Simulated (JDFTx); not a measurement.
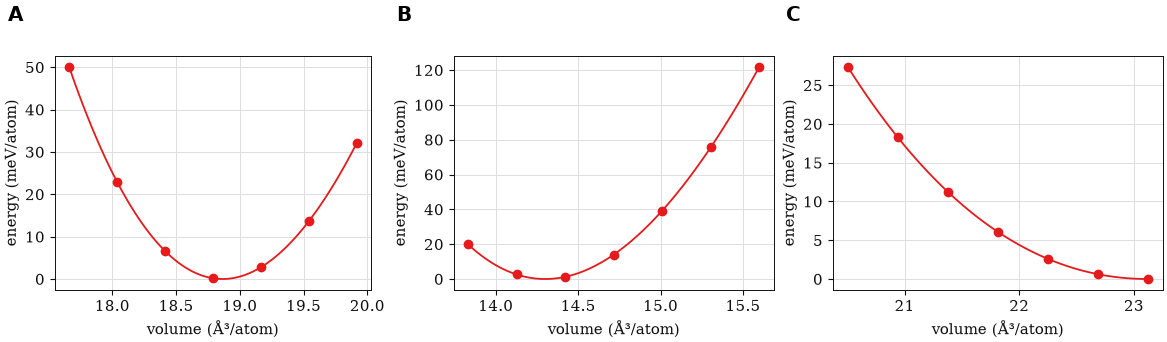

Each panel shows the energy against volume for one of these solids: NaCl, Fm-3m (No. 225); Os, Fm-3m (No. 225); Ta, Fm-3m (No. 225).

Computed with JDFTx 1.7.0 (patched build): plane-wave DFT, no spin polarisation; energies at scaled volumes of the given cell, shape and fractions fixed, counted from the fit's minimum, third-order Birch-Murnaghan fit. Level: PBE.

> Which panel belongs to which solid?

A is Ta (energy from 0.17 meV/atom to 50.07 meV/atom, V0 18.86 Å³/atom, B0 190 GPa); B is Os (energy from 1 meV/atom to 122 meV/atom, V0 14.3 Å³/atom, B0 391 GPa); C is NaCl (energy from 0.00 meV/atom to 27.37 meV/atom, V0 23.12 Å³/atom, B0 23.8 GPa).

For NaCl, limits of the calculation: the fit and the printed pressures may not fully agree, or the minimum may lie near the end of the range.
